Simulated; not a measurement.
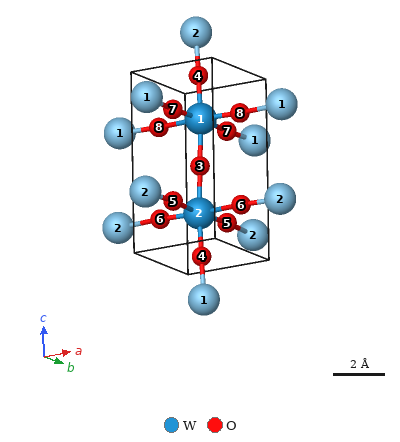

Figure 1. The input geometry (ball-and-stick view of the cell of the calculation, seen at an oblique angle; neighbours outside the cell are drawn fainter; atoms are numbered from 1 in the order of the input). Near neighbours in the crystal (not all of them lie inside the picture): W has 6 O at 1.79 to 2.12 Å; O has 2 W at 1.79 to 2.12 Å.

Geometry relaxation, with input and output: WO$_{3}$

System: WO$_{3}$ (P-1, 8 atoms in the cell).
Method: DFT PBE+U, scalar-relativistic, plane waves, PAW, Ueff = 6.2 eV on W d, no spin polarisation.

The structure derives from a Materials Project entry. It belongs to a series of runs on one base structure; here: shear of c along a, cell held, atoms relaxed: -2.0 %. Figures and captions count atoms from 1; the log counts them from 0 in places.

Output:
```
Warning: output.stress: scf.convergence.dr2_threshold = 6.4e-8 eV (the default of a walk held to its f_tol) is looser than the 8e-10 eV advised for a printed stress (1e-10 eV for each atom of the cell: 8). What an SCF threshold leaves in a stress goes as its square root, and in the free energy as the threshold itself, and one threshold admits the most on a small cell: of the crystals measured, under no hybrid functional and no lock of the moments, on runs that ended without the residual-converged pass, on stresses that held no estimate of that error, the worst erred by over 100 MPa in a component at 1e-7 eV an atom and by under 5 at 1e-10. Every solve of this run answers to scf.convergence.dr2_threshold, and the tensor of one is reported: a single SCF on the reported geometry and on this run's grids (its basis.xc_grid and basis.ecutrho_ratio typed), with scf.convergence.dr2_threshold at 8e-10 eV or tighter, prints it and tightens no other solve. Else set scf.convergence.dr2_threshold to 8e-10 eV or tighter. The threshold is an SCF's pass mark: one that does not reach it within its budget of iterations ends unconverged, or closes short of it on a stop that the run arms, and scf.convergence.dr2_threshold's page says what that costs each kind of run
W: projections on atomic orbitals take those of the free atom [Kr 4d10 4f14] 5s2 5p6 5d4 6s2, of charge +0.00 (hamiltonian.pseudopotentials.projection_atoms); the dataset's partial waves leave at most 6.5e-5 of an orbital's norm unspanned inside its sphere
O: projections on atomic orbitals take those of the free atom [He] 2s2 2p4, of charge +0.00 (hamiltonian.pseudopotentials.projection_atoms); the dataset's partial waves leave at most 1.9e-8 of an orbital's norm unspanned inside its sphere
Engine: dft, x86_64-unknown-linux-gnu
Pseudopotentials: kind: paw
Pseudopotential: W, paw, valence charge 14, recommended cutoff 420 eV (normal), W.paw
Pseudopotential: O, paw, valence charge 6, recommended cutoff 420 eV (normal), O.paw
Functional definition: PBE
  parameter kappa = 0.804
  parameter beta = 0.06672455060314922
  exchange = pbe_x(kappa = kappa, mu = beta*pi^2/3)
  correlation = pbe_c(beta = beta)
Crystal: 8 atoms, lattice volume = 114.478 Å³
Basis set: ecut = 420 eV, 2257 PW (Γ), exchange–correlation on 54×54×108 points (8 copies of the dense FFT grid, shifted against one another)
Bands: 40, of which v1, the nominal top of the filled ones, is band 32 counted from 1 (31 counted from 0)
Symmetry: 2 space group operations
Space group: P-1 (ITA 2), of the structure as read, at distance tolerance 4.9e-5 Å
k-points: 132 of 256
Non-local potential: W, projectors of the file, l = 0: 3, l = 1: 2, l = 2: 2, l = 3: 1
Non-local potential: O, projectors of the file, l = 0: 2, l = 1: 2, l = 2: 1
PAW form: soft (Blöchl's): semilocal exchange-correlation on the pseudo side does not see the compensation charge
PAW one-centre angular grid: W, 590 points (default); XC on 64 Gauss nodes
PAW one-centre angular grid: O, 110 points (default); XC on 64 Gauss nodes
Initial density: superposition of atomic densities (chi_scale 0.1, normalization cell, long waves of neutral atoms under a Hubbard term (reshape's long-wave potential 0.00 eV rms, cloud 2.28 Å wide))
Initial wavefunctions: pseudopotential atomic-orbital guess
Functional: x = pbe(κ = 0.804, μ = 0.2195149727645171), c = pbe(β = 0.06672455060314922)
SCF iter   1: F=—  HF=-24167.420812 eV  |F-HF|=—  |Δ(HF+E_count)|=         —  Δρ=1.37e-1  dr2=2.20e1  ethr=3.10e-3  ⟨swp⟩=6.0  Hψ=20789  notcnv=0
preconditioner: auto → Resta (q_TF=auto, 2.476 Å⁻¹)  ε∞=4.5  [insulator: Δε(μ)=3.953 eV  Ē_g=12.888 eV  σ=0.020 eV  W_gap=1.00  n_scr=36 (ndim 8)  ℏωp=24.0 eV  f_vac=0.124  D(μ)=0.00/eV (n_scr^D=0)  ε∞_Penn≈4.5]
SCF iter   2: F=—  HF=-24162.676863 eV  |F-HF|=—  |Δ(HF+E_count)|=    4.74e0  Δρ=5.29e-2  dr2=1.41e0  ethr=3.10e-3  ⟨swp⟩=3.2  Hψ=13195  notcnv=0  defer=253
SCF iter   3: F=—  HF=-24162.499998 eV  |F-HF|=—  |Δ(HF+E_count)|=   1.77e-1  Δρ=2.40e-2  dr2=3.27e-1  ethr=2.20e-3  ⟨swp⟩=2.6  Hψ=9020  notcnv=0  defer=263
SCF iter   4: F=—  HF=-24162.514114 eV  |F-HF|=—  |Δ(HF+E_count)|=   1.41e-2  Δρ=8.14e-3  dr2=7.30e-2  ethr=5.11e-4  ⟨swp⟩=2.4  Hψ=8741  notcnv=0  defer=251
SCF iter   5: F=—  HF=-24162.505036 eV  |F-HF|=—  |Δ(HF+E_count)|=   9.08e-3  Δρ=2.01e-3  dr2=8.10e-3  ethr=1.14e-4  ⟨swp⟩=2.0  Hψ=8425  notcnv=0  defer=251
SCF iter   6: F=—  HF=-24162.509692 eV  |F-HF|=—  |Δ(HF+E_count)|=   4.66e-3  Δρ=1.07e-3  dr2=1.59e-3  ethr=1.27e-5  ⟨swp⟩=2.1  Hψ=9424  notcnv=0  defer=250
SCF iter   7: F=—  HF=-24162.510401 eV  |F-HF|=—  |Δ(HF+E_count)|=   7.09e-4  Δρ=5.83e-4  dr2=5.26e-4  ethr=2.49e-6  ⟨swp⟩=2.2  Hψ=6854  notcnv=0  defer=250
SCF iter   8: F=—  HF=-24162.510530 eV  |F-HF|=—  |Δ(HF+E_count)|=   1.30e-4  Δρ=1.30e-4  dr2=2.51e-5  ethr=8.22e-7  ⟨swp⟩=2.1  Hψ=8680  notcnv=0  defer=250
SCF iter   9: F=—  HF=-24162.510536 eV  |F-HF|=—  |Δ(HF+E_count)|=   5.87e-6  Δρ=4.60e-5  dr2=2.20e-6  ethr=3.92e-8  ⟨swp⟩=2.2  Hψ=7691  notcnv=0  defer=250
SCF iter  10: F=-24162.510536 eV  HF=-24162.510536 eV  |F-HF|=5.67e-8  |Δ(HF+E_count)|=   6.36e-8  Δρ=1.65e-5  dr2=2.49e-7  ethr=2.50e-9  ⟨swp⟩=12.4  Hψ=24634  notcnv=0
SCF 1 converged in 10 iterations: F = -24162.510536 eV  dr2 = 2.49e-7
  greatest PAW one-centre occupation: 1.000 electrons in one spin orbital (limit 2), on the W atom at site 1 (counted from 0), in its partial waves of l = 0
relax step   1: F+E_penalty+E_count = -24162.51053622 eV  Δ(F+E_penalty+E_count) = +0.000e0 eV  max|allowed force component| = 8.794e-2 eV/Å  Δτ_max = 0.0000 Å  (10 SCF iters, dr2 threshold 1.60e-6 eV, accepted)
Initial density: handed on by an earlier stage of this run
Initial wavefunctions: those handed on with the density
iter 1 solved again at ethr=8.53e-8 eV; its pass at ethr=3.10e-3 eV (dr2=5.46e-5 eV) is discarded
SCF iter   1: F=—  HF=-24162.510730 eV  |F-HF|=—  |Δ(HF+E_count)|=         —  Δρ=2.81e-4  dr2=5.46e-5  ethr=8.53e-8  ⟨swp⟩=2.2  Hψ=15927  notcnv=0  defer=254
preconditioner: auto → Resta (q_TF=auto, 2.476 Å⁻¹)  ε∞=5.4  [insulator: Δε(μ)=1.789 eV  Ē_g=11.417 eV  σ=0.020 eV  W_gap=1.00  n_scr=36 (ndim 8)  ℏωp=24.0 eV  f_vac=0.206  D(μ)=0.00/eV (n_scr^D=0)  ε∞_Penn≈5.4]
SCF iter   2: F=—  HF=-24162.510720 eV  |F-HF|=—  |Δ(HF+E_count)|=   9.62e-6  Δρ=1.47e-4  dr2=2.04e-5  ethr=8.53e-8  ⟨swp⟩=1.6  Hψ=6519  notcnv=0  defer=254
SCF iter   3: F=—  HF=-24162.510718 eV  |F-HF|=—  |Δ(HF+E_count)|=   2.11e-6  Δρ=1.02e-4  dr2=9.14e-6  ethr=3.19e-8  ⟨swp⟩=2.0  Hψ=7654  notcnv=0  defer=254
SCF iter   4: F=-24162.510716 eV  HF=-24162.510716 eV  |F-HF|=3.25e-8  |Δ(HF+E_count)|=   1.63e-6  Δρ=1.71e-5  dr2=3.86e-7  ethr=7.55e-10  ⟨swp⟩=7.8  Hψ=24875  notcnv=0
SCF 2 converged in 4 iterations: F = -24162.510716 eV  dr2 = 3.86e-7
relax step   2: F+E_penalty+E_count = -24162.51071640 eV  Δ(F+E_penalty+E_count) = -1.802e-4 eV  max|allowed force component| = 1.113e-2 eV/Å  Δτ_max = 0.0030 Å  (4 SCF iters, dr2 threshold 4.83e-7 eV, accepted)
SCF iter   1: F=—  HF=-24162.510721 eV  |F-HF|=—  |Δ(HF+E_count)|=         —  Δρ=5.50e-5  dr2=2.63e-6  ethr=4.09e-8  ⟨swp⟩=2.0  Hψ=10549  notcnv=0
preconditioner: auto → Resta (q_TF=auto, 2.476 Å⁻¹)  ε∞=5.4  [insulator: Δε(μ)=1.790 eV  Ē_g=11.417 eV  σ=0.020 eV  W_gap=1.00  n_scr=36 (ndim 8)  ℏωp=24.0 eV  f_vac=0.206  D(μ)=0.00/eV (n_scr^D=0)  ε∞_Penn≈5.4]
SCF iter   2: F=—  HF=-24162.510721 eV  |F-HF|=—  |Δ(HF+E_count)|=   1.62e-7  Δρ=3.19e-5  dr2=1.06e-6  ethr=4.11e-9  ⟨swp⟩=1.0  Hψ=6336  notcnv=0
SCF iter   3: F=—  HF=-24162.510721 eV  |F-HF|=—  |Δ(HF+E_count)|=   8.28e-8  Δρ=2.13e-5  dr2=4.44e-7  ethr=1.66e-9  ⟨swp⟩=2.0  Hψ=7819  notcnv=0
SCF iter   4: F=-24162.510721 eV  HF=-24162.510721 eV  |F-HF|=3.35e-9  |Δ(HF+E_count)|=   6.34e-8  Δρ=4.07e-6  dr2=2.85e-8  ethr=1.00e-10  ⟨swp⟩=5.9  Hψ=23563  notcnv=0
SCF 3 converged in 4 iterations: F = -24162.510721 eV  dr2 = 2.85e-8
relax step   3: F+E_penalty+E_count = -24162.51072061 eV  Δ(F+E_penalty+E_count) = -4.214e-6 eV  max|allowed force component| = 8.319e-4 eV/Å  Δτ_max = 0.0005 Å  (4 SCF iters, accepted)
```

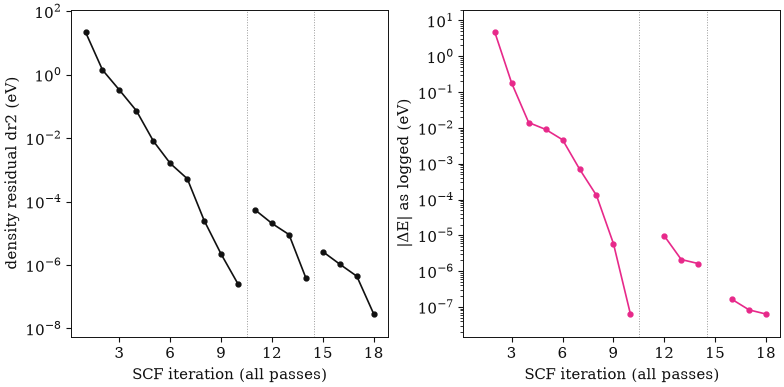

Figure 2. Convergence of the self-consistent field: density residual dr2 and size of the energy change against the SCF iteration. The dotted lines part the SCF passes of the relaxation: geometry steps, rejected trials and re-solves on a re-selected basis. The passes take 10, 4 and 4 iterations.

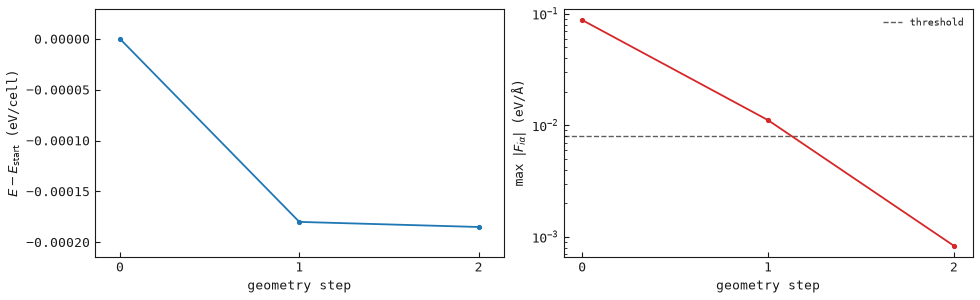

Figure 3. Progress of the relaxation, step by step (the first geometry is step 0 here and step 1 in the log). The atoms keep their places (all moves are under 0.005 Å). The lattice vectors keep their values. The space group stays P-1 (No. 2). Over 2 geometry steps the energy falls by 0.2 meV per cell of the calculation. The largest force component goes from 0.088 to 0.00083 eV/Å.

```
SCF converged after 4 iterations
Free energy (F): -24162.510721 eV
Harris-Foulkes:  -24162.510721 eV  (|F-HF|=3.35e-9)
Internal energy: -24162.510721 eV  (E = F + TS)
E sigma→0 (E₀):  -24162.510721 eV
Fermi energy:    6.675198 eV
--- Per-component energies (eV) ---
  E_band       = -724.532718
  E_kinetic    = 1936.073049
  E_local      = -5513.275994  (includes V_loc(G=0)·N_el)
  E_nonlocal   = 281.581176
  E_hartree    = 2028.792652
  E_xc         = -969.527319
  E_vxc        = -1032.502699  (∫ρ·V_xc dr)
  E_hubbard    = 14.114544  (on-site DFT+U / exact-exchange correction)
  E_vhub       = 6.415281  (the Hubbard potential's part of the band-sum identity)
  E_paw        = -18070.740375  (= ΣΔE_a)
  E_vpaw       = -460.424149  (= ΣTr[D̂ρ^β])
  E_aug_tail   = 0.014805  (compensation charges beyond the density's cutoff)
  E_ewald      = -3869.543257
  E_smearing   = -0.000000  (= −TS)
  E_closure    = 0.000000  (closes the sum)
  Σ components = -24162.510721   (vs F -24162.510721, Δ=0.00e0)
--- Forces (eV/Å), atoms counted from 1 ---
  atom   1  W      0.00061129     0.00027349     0.00083188
  atom   2  W     -0.00061129    -0.00027349    -0.00083188
  atom   3  O      0.00000000     0.00000000     0.00000000
  atom   4  O      0.00000000     0.00000000     0.00000000
  atom   5  O      0.00045361     0.00006621     0.00024875
  atom   6  O      0.00019077    -0.00002654     0.00023898
  atom   7  O     -0.00045361    -0.00006621    -0.00024875
  atom   8  O     -0.00019077     0.00002654    -0.00023898
  max |Σ_I F_I| component: 2.71e-20 eV/Å
--- Stress (GPa, compression-positive) ---
        0.002459      -0.009950       0.918732
       -0.009950       0.004419      -0.932410
        0.918732      -0.932410      -0.048775
  P = ⅓ Tr σ = -0.0140 GPa (-0.140 kbar)
--- Band table (eV; the first three rows and the last of 132) ---
  k-point 0: bands = ["-69.6932", "-69.6915", "-33.9008", "-33.8993", "-33.8957", "-33.8835", "-33.8815", "-33.8330", "-12.5065", "-12.0537", "-11.4828", "-11.4585", "-11.4401", "-10.6599", "-1.0290", "2.1083", "2.4604", "2.5118", "2.6779", "2.9326", "3.1028", "3.1076", "3.1752", "3.6682", "3.6999", "3.8048", "4.1700", "4.2225", "4.4118", "4.4632", "4.7171", "4.7460", "7.5700", "7.5936", "8.3269", "8.4464", "10.5167", "10.8083", "10.9646", "11.4087"]
  k-point 1: bands = ["-69.6932", "-69.6920", "-33.9004", "-33.8983", "-33.8901", "-33.8825", "-33.8804", "-33.8419", "-12.4164", "-12.0967", "-11.4558", "-11.4432", "-11.4106", "-10.8337", "-0.5250", "1.8276", "2.5167", "2.5275", "2.6662", "2.8201", "3.1242", "3.1772", "3.2601", "3.6724", "3.6947", "3.7324", "4.0567", "4.1700", "4.2152", "4.3412", "4.4431", "4.5385", "8.0926", "8.1064", "8.3467", "8.4752", "10.0849", "10.3507", "11.4753", "11.5858"]
  k-point 2: bands = ["-69.6928", "-69.6928", "-33.8993", "-33.8992", "-33.8855", "-33.8831", "-33.8641", "-33.8621", "-12.2356", "-12.2271", "-11.4496", "-11.4493", "-11.1872", "-11.1615", "0.6973", "0.7131", "2.5797", "2.5884", "2.6113", "2.6263", "3.3540", "3.4049", "3.4257", "3.4747", "3.6786", "3.6803", "3.8142", "3.8526", "4.1875", "4.1941", "4.3780", "4.4281", "8.3667", "8.3695", "9.1163", "9.1216", "9.3190", "9.3302", "11.5396", "11.5556"]
  k-point 131: bands = ["-69.6925", "-69.6925", "-33.9449", "-33.9449", "-33.9292", "-33.9287", "-33.8594", "-33.8592", "-11.3063", "-11.2957", "-10.7033", "-10.6974", "-10.6698", "-10.6691", "-0.6754", "-0.6705", "-0.6351", "-0.6276", "0.7251", "0.7390", "0.9647", "0.9648", "1.4425", "1.4473", "1.8092", "1.8401", "5.2149", "5.2388", "5.2525", "5.2883", "5.5940", "5.5941", "10.4891", "10.5010", "10.5172", "10.5255", "10.9888", "10.9929", "15.1173", "15.1368"]
Occupation matrices written to [file]
--- Relaxed structure (3 steps of the walk, 3 accepted, 0 SCFs on fresh bases) ---
  F+E_penalty+E_count = -24162.51072061 eV   max|allowed force component| = 8.319e-4 eV/Å
  atoms:
    - { symbol: W, position: [0.5560221089289014, 0.4438676807252253, 0.7504765306290303] }
    - { symbol: W, position: [0.44397789107109864, 0.5561323192747747, 0.2495234693709699] }
    - { symbol: O, position: [0.5, 0.5, 0.5000000000000001] }
    - { symbol: O, position: [0.5, 0.5, 0.0] }
    - { symbol: O, position: [0.4823808407111007, 0.013694246443282026, 0.24982551243887244] }
    - { symbol: O, position: [0.9864266841050537, 0.5178051646503501, 0.24908849488032922] }
    - { symbol: O, position: [0.5176191592888995, 0.9863057535567181, 0.7501744875611276] }
    - { symbol: O, position: [0.013573315894946023, 0.4821948353496497, 0.750911505119671] }
```

Trajectory as extended XYZ (Å, eV, eV/Å), 3 frames, from step=1 to step=3:
```
8
Lattice="2.7504 -2.7638 0.0000 2.7504 2.7638 0.0000 -0.1062 0.1067 7.5299" Properties=species:S:1:pos:R:3:forces:R:3 step=1 energy=-24162.51054
W     2.6706   -0.2303    5.6492    0.0004   0.0023   0.0879
W     2.7239    0.3371    1.8807   -0.0004  -0.0023  -0.0879
O     2.6973    0.0534    3.7650    0.0000   0.0000   0.0000
O     2.7504    0.0000    0.0000    0.0000   0.0000   0.0000
O     1.3375   -1.2681    1.8818    0.0003  -0.0003   0.0051
O     4.1104   -1.2681    1.8791    0.0018  -0.0013  -0.0077
O     4.0571    1.3749    5.6481   -0.0003   0.0003  -0.0051
O     1.2841    1.3749    5.6509   -0.0018   0.0013   0.0077
8
Lattice="2.7504 -2.7638 0.0000 2.7504 2.7638 0.0000 -0.1062 0.1067 7.5299" Properties=species:S:1:pos:R:3:forces:R:3 step=2 energy=-24162.51072
W     2.6705   -0.2300    5.6508    0.0009   0.0008   0.0111
W     2.7241    0.3367    1.8791   -0.0009  -0.0008  -0.0111
O     2.6973    0.0534    3.7650    0.0000   0.0000   0.0000
O     2.7504    0.0000    0.0000    0.0000   0.0000   0.0000
O     1.3376   -1.2685    1.8815    0.0013   0.0003  -0.0004
O     4.1106   -1.2685    1.8761    0.0002  -0.0004  -0.0012
O     4.0569    1.3753    5.6484   -0.0013  -0.0003   0.0004
O     1.2839    1.3752    5.6538   -0.0002   0.0004   0.0012
8
Lattice="2.7504 -2.7638 0.0000 2.7504 2.7638 0.0000 -0.1062 0.1067 7.5299" Properties=species:S:1:pos:R:3:forces:R:3 step=3 energy=-24162.51072
W     2.6704   -0.2299    5.6510    0.0006   0.0003   0.0008
W     2.7242    0.3366    1.8789   -0.0006  -0.0003  -0.0008
O     2.6973    0.0534    3.7650    0.0000   0.0000   0.0000
O     2.7504    0.0000    0.0000    0.0000   0.0000   0.0000
O     1.3379   -1.2687    1.8812    0.0005   0.0001   0.0002
O     4.1107   -1.2686    1.8756    0.0002   0.0000   0.0002
O     4.0567    1.3754    5.6488   -0.0005  -0.0001  -0.0002
O     1.2838    1.3753    5.6543   -0.0002   0.0000  -0.0002
```

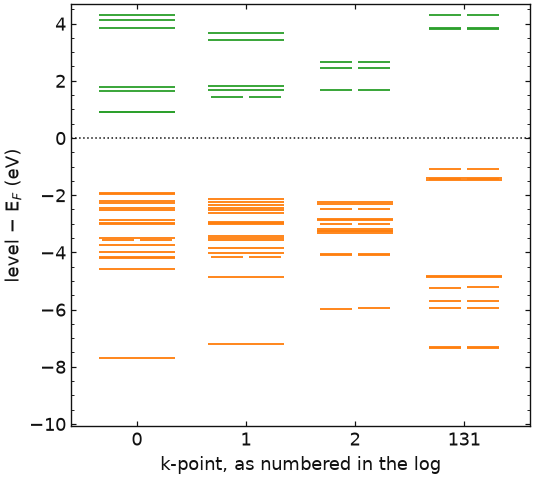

Figure 4. Kohn–Sham levels near the Fermi level (dotted) at the few k-points that the log prints; levels within 0.02 eV of each other stand side by side. Among these points the highest filled and lowest empty levels are 1.98 eV apart; the gap on the full mesh, 1.79 eV, has an edge at a point that isn't printed.

The run was set up as follows.

Input:
```yaml
crystal:
  lattice:
    - [2.7503766031, -2.7638223038, 0.0]
    - [2.7503766031, 2.7638223038, 0.0]
    - [-0.1062292209, 0.1067485411, 7.5299233733]
  atoms:
    - { symbol: W, position: [0.55614581, 0.4438252847, 0.7502382742] }
    - { symbol: W, position: [0.44385419, 0.5561747153, 0.2497617258] }
    - { symbol: O, position: [0.5, 0.5, 0.5] }
    - { symbol: O, position: [0.5, 0.5, 0.0] }
    - { symbol: O, position: [0.4822082704, 0.0137313168, 0.2499123564] }
    - { symbol: O, position: [0.9863001355, 0.517833001, 0.2495453785] }
    - { symbol: O, position: [0.5177917296, 0.9862686832, 0.7500876436] }
    - { symbol: O, position: [0.0136998645, 0.482166999, 0.7504546215] }
basis:
  ecutwfc: 420
kpoints:
  mp_grid: { grid: [8, 8, 4] }
hamiltonian:
  xc: pbe
  hubbard: { sites: [{ species: W, l: d, u_eff: 6.2 }] }
scf:
  occupations: { method: gaussian, width: 0.02 }
output:
  forces: true
  stress: true
  eigenvalues: true
relax:
  adjacent_minimum: "off"
  f_tol: 0.008
  max_steps: 40
```

Launch command:
```bash
dft run input.yaml --threads 2 --pin off --max-ram 5120MiB --backend cpu --events-out ev --progress --plain --runs-dir out
```

Summary:

| quantity | value |
| --- | --- |
| outcome | converged |
| space group (tolerance 0.01 Å) | P-1 (2) |
| electrons treated | 64 |
| free energy | −24162.5107 eV |
| Fermi energy | 6.675 eV |
| gap on the k-point mesh | 1.79 eV |
| pressure | −0.01 GPa |
| final volume | 114.48 Å³ |
| largest force (length of the vector) at the end | 0.001 eV/Å |
| final cell | a = 3.899 Å, b = 3.899 Å, c = 7.531 Å, α = 89.99°, β = 91.15°, γ = 90.28° |
| hardware | 2 threads of AMD EPYC (Zen 3), 64 GiB of memory available, shared host |
| wall time | 69 s (CPU time 2.3 min) |
| peak memory | 1.1 GiB |

Notes:

Warnings of the run: the SCF threshold is looser than advised for the printed stress. Spin–orbit coupling is left out, which matters for W.
